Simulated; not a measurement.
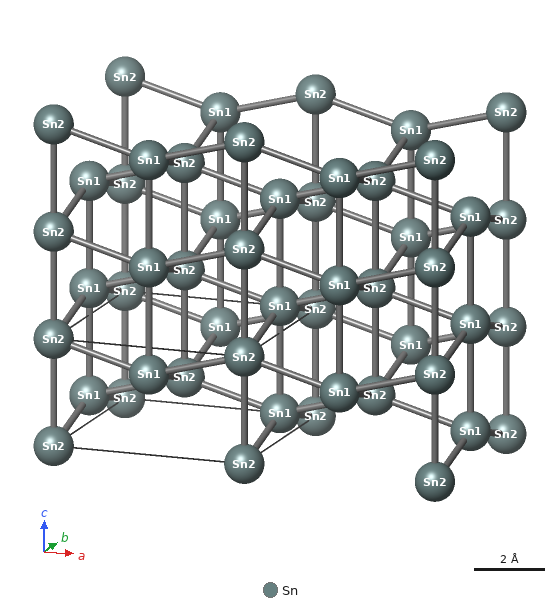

The starting point is a symmetric starting cell of Sn. The picture is a ball-and-stick view of the conventional cell (2 times the calculation's cell), repeated 2 × 1 × 3 with one cell outlined, seen slightly off an axis. Lengths and directions refer to the drawn axes.

Computed with DFT PBE, scalar-relativistic, plane waves, PAW. Settings: plane-wave cutoff 420 eV; k-point mesh 14 × 14 × 14; occupations gaussian; smearing width 0.1 eV; no spin polarisation.

Now this is done to it. The cell is strained by +8.0 % along c and −1.0 % across it (volume +5.8 %), the atoms keeping their fractional coordinates. No relaxation follows. The starting cell wasn't computed here and needn't be at equilibrium, so the pressure needn't be due to the change alone.

### Predict the response.

Among the bonded contacts that change: Sn–Sn 3.199 → 3.454 Å, Sn–Sn 3.047 → 3.036 Å. The space group stays I4_1/amd (No. 141). The pressure is −0.8 GPa (not all of it need come from the change, since the unchanged cell can be under pressure at this level too). The principal stresses (compression positive) are −2.9 GPa along c and 0.3 GPa across it. All forces vanish by symmetry.

Drawn alike, the variant:

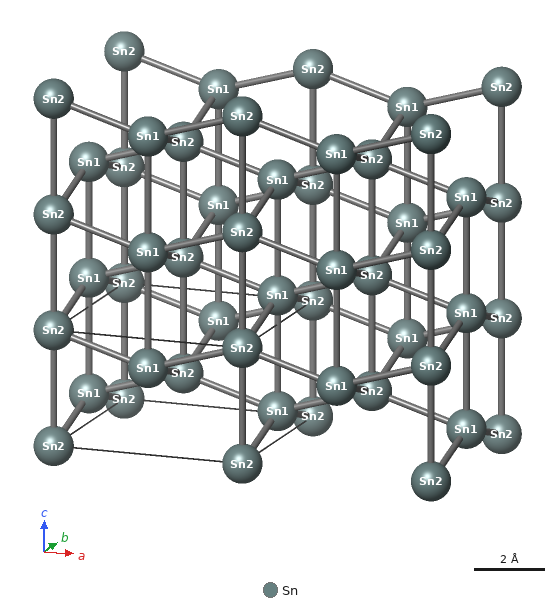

Run time: the PBE single point behind this (2 atoms in its input) took 23 s of wall time on one thread (processor not recorded). The command was `dft run input.yaml --threads 1 --pin off --max-ram 1331MiB --backend cpu --events-out ev --progress --plain --runs-dir out`. The program was a development build.
